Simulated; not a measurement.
## Electronic structure of TlBr₂ in real space

The calculation's input:

```
crystal:
  lattice:
    - [8.1472036263, 0.0, 0.0]
    - [0.0, 10.8876109241, 0.0]
    - [0.0, 0.0, 10.9136776746]
  atoms:
    - { symbol: Tl, position: [0.6780644656, 0.25, 0.25] }
    - { symbol: Tl, position: [0.8219355344, 0.75, 0.25] }
    - { symbol: Tl, position: [0.3219355344, 0.75, 0.75] }
    - { symbol: Tl, position: [0.1780644656, 0.25, 0.75] }
    - { symbol: Tl, position: [0.25, 0.0, 0.1777236893] }
    - { symbol: Tl, position: [0.25, 0.5, 0.3222763107] }
    - { symbol: Tl, position: [0.75, 0.0, 0.8222763107] }
    - { symbol: Tl, position: [0.75, 0.5, 0.6777236893] }
    - { symbol: Br, position: [0.3456468204, 0.1898149592, 0.0476840944] }
    - { symbol: Br, position: [0.3456468204, 0.3101850408, 0.4523159056] }
    - { symbol: Br, position: [0.1543531796, 0.6898149592, 0.4523159056] }
    - { symbol: Br, position: [0.1543531796, 0.8101850408, 0.0476840944] }
    - { symbol: Br, position: [0.6543531796, 0.8101850408, 0.9523159056] }
    - { symbol: Br, position: [0.6543531796, 0.6898149592, 0.5476840944] }
    - { symbol: Br, position: [0.8456468204, 0.3101850408, 0.5476840944] }
    - { symbol: Br, position: [0.8456468204, 0.1898149592, 0.9523159056] }
    - { symbol: Br, position: [0.9904717673, 0.0394877996, 0.3167879455] }
    - { symbol: Br, position: [0.9904717673, 0.4605122004, 0.1832120545] }
    - { symbol: Br, position: [0.5095282327, 0.5394877996, 0.1832120545] }
    - { symbol: Br, position: [0.5095282327, 0.9605122004, 0.3167879455] }
    - { symbol: Br, position: [0.0095282327, 0.9605122004, 0.6832120545] }
    - { symbol: Br, position: [0.0095282327, 0.5394877996, 0.8167879455] }
    - { symbol: Br, position: [0.4904717673, 0.4605122004, 0.8167879455] }
    - { symbol: Br, position: [0.4904717673, 0.0394877996, 0.6832120545] }
basis:
  ecutwfc: 420
kpoints:
  mp_grid: { grid: [4, 4, 4] }
hamiltonian:
  xc: pbe
scf:
  occupations: { method: gaussian, width: 0.02 }
output:
  forces: true
  stress: true
  eigenvalues: true
  write_density: true
  write_potential: true
  elf: true
  volumetric_format: npy
relax:
  adjacent_minimum: "off"
  f_tol: 0.01
  max_steps: 80
  cell: { stress_tol: 0.05 }
```

Command:

```sh
dft run input.yaml --threads 4 --pin off --max-ram 10240MiB --backend cpu --events-out ev --progress --plain --runs-dir out
```

Below, planes, directions and counts refer to the conventional cell (a = 8.15 Å, b = 10.89 Å, c = 10.91 Å, α = 90.00°, β = 90.00°, γ = 90.00°).

The fields are those of the relaxed geometry.

Space group Pnna; a cell that goes back to a database of computed crystals (as listed there, or changed since), not necessarily the ambient phase; started from the database_52 prototype, which need not be the ambient phase.

Method: DFT PBE, scalar-relativistic, plane waves, PAW.

The density is the valence pseudo-density of a PAW calculation; it isn't the true density close to the nuclei.

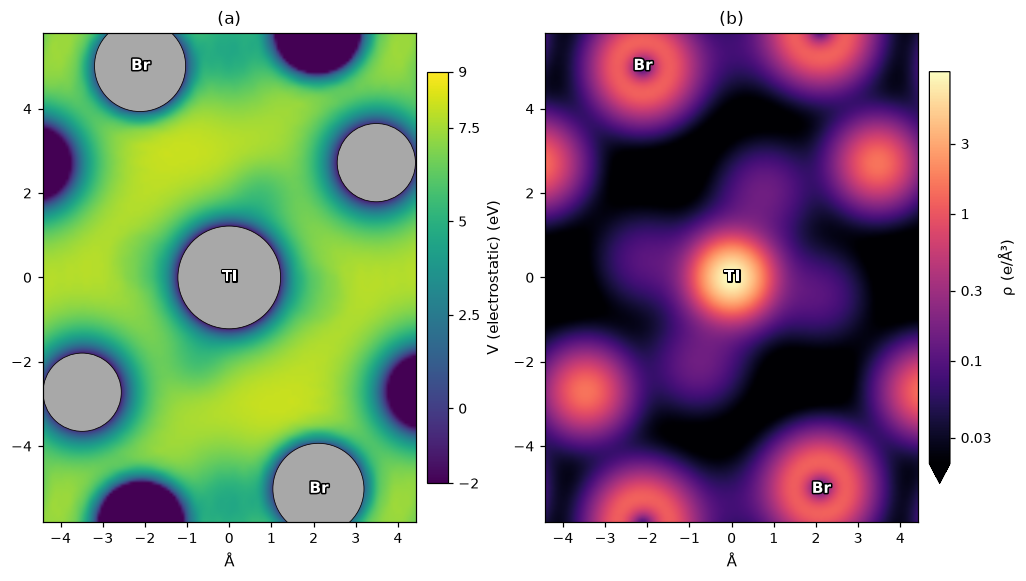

Figure 1. (a) electrostatic potential energy of an electron; (b) valence charge density (pseudo) on the (001) plane of the conventional cell. Grey discs cover the atomic cores in the potential map.

Describe what can be read from this map.

Answer.
- Atoms in the plane: Tl and Br.
- Atoms just off the plane (Tl, 0.8 Å away) can leave unmarked features too.
- Between the atoms the lowest density in this plane is 0.006 e/Å³.
- Outside the cores the potential energy rises away from the atoms and is highest about 2.1 Å from the nearest atoms; its zero is arbitrary.

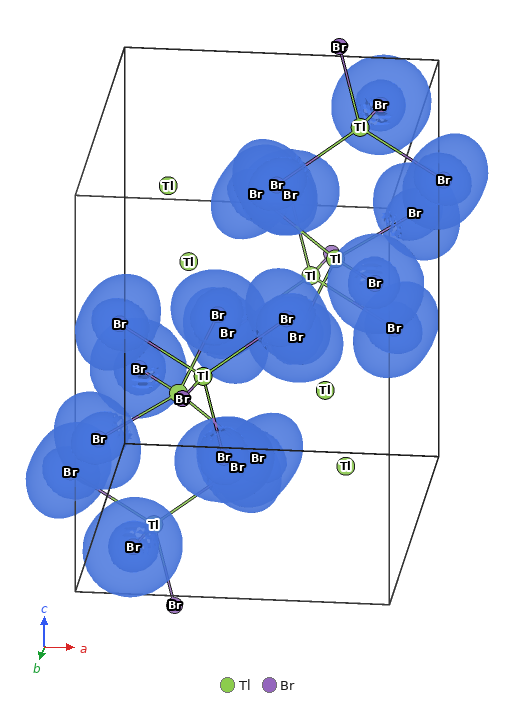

Figure 2. Isosurface of the ELF at 0.8 (blue), seen at an oblique angle. Core shells and regions of very low density are left out. Sticks mark near contacts.

Where are the electrons localised?

Answer. At this value the surface marks out 16 regions wrapped around Br (the valence shell of each), counted in one cell of 24 atoms. Regions shared between cells count once.


Tl–Br (2.63 Å): the ELF is about 0.35 at the midpoint and 0.25 at its lowest between the atoms (no shared electron pair shows on this line).

Does the calculation give a band gap?

Answer. It is gapped, with a Kohn–Sham gap of 1.8 eV at the computed k-points, an upper bound to the gap of this method.

Time and hardware: the PBE cell relaxation behind this (24 atoms in its input) took 3.3 min (wall time) on 4 threads of Intel Xeon Platinum 8259CL (Skylake/Cascade Lake), with a peak memory of 4.2 GiB. The host was shared, and the program was a development build.
